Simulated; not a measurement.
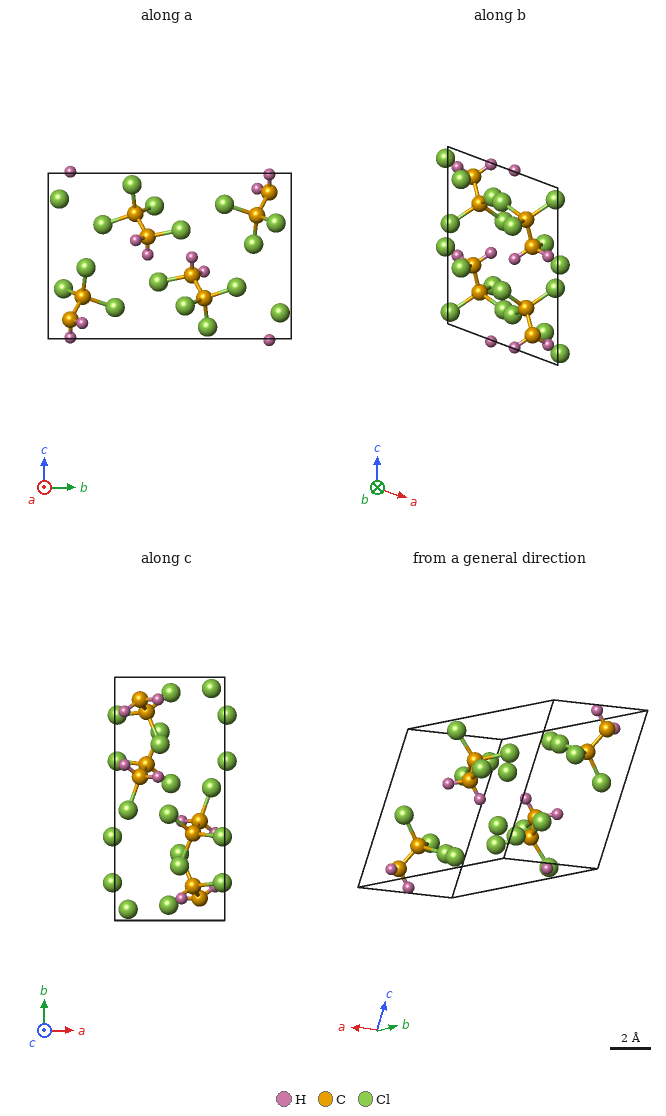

The crystal in a ball-and-stick representation, seen along the a axis, along the b axis, along the c axis and from a general direction. The wireframe shows the conventional unit cell.

Size of the cell: a = 5.89 Å, b = 12.20 Å, c = 8.89 Å, α = 90.00°, β = 110.66°, γ = 90.00°.

The composition is HCCl$_{2}$.

Give the coordination environment of Cl.

Each Cl has one C at about 1.8 Å.

Give the coordination environment of H.

Each H has one C at about 1.1 Å.

What is the topology of the bonding, in broad terms?

The bonds build separate H2C2Cl4 groups.

The structure comes from a structure based on an entry of the Crystallography Open Database. A relaxation with the program, DFT PBE+D3(BJ), scalar-relativistic, plane waves, PAW gave the geometry drawn.

Time and hardware: the PBE+D3(BJ) cell relaxation behind this (32 atoms in its input) took 48 s of wall time on 8 threads of Intel Xeon Platinum 8488C (Sapphire Rapids). The host was shared with other jobs. The program was a development build.
